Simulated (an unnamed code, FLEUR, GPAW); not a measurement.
Misses of the computed equilibrium volume against measured values for 7 crystals, in order of the measured value (10.13 to 34.16 Å³/atom). Calculated with the unnamed code, FLEUR, GPAW for static lattices; spin-orbit coupling is off unless named.

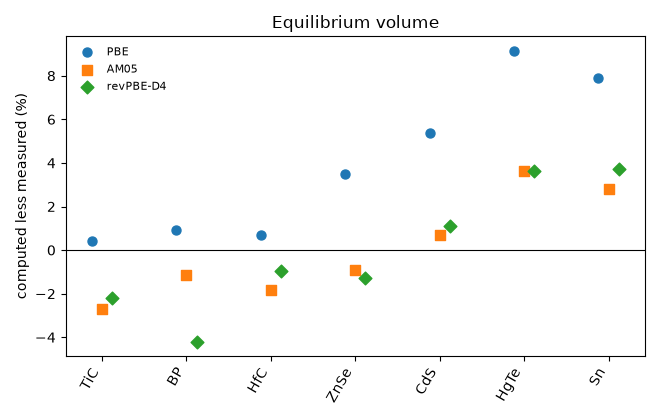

Which level lies closest to the measurements, and where is the worst miss?

Answer. AM05 lies closest. Mean absolute errors: AM05 2.0, revPBE-D4 2.4, PBE 4.0 %; mean signed errors: PBE +4.0, AM05 +0.1, revPBE-D4 -0.0. The worst miss is PBE on HgTe (+9.1). Measured values are compiled from printed reference works.
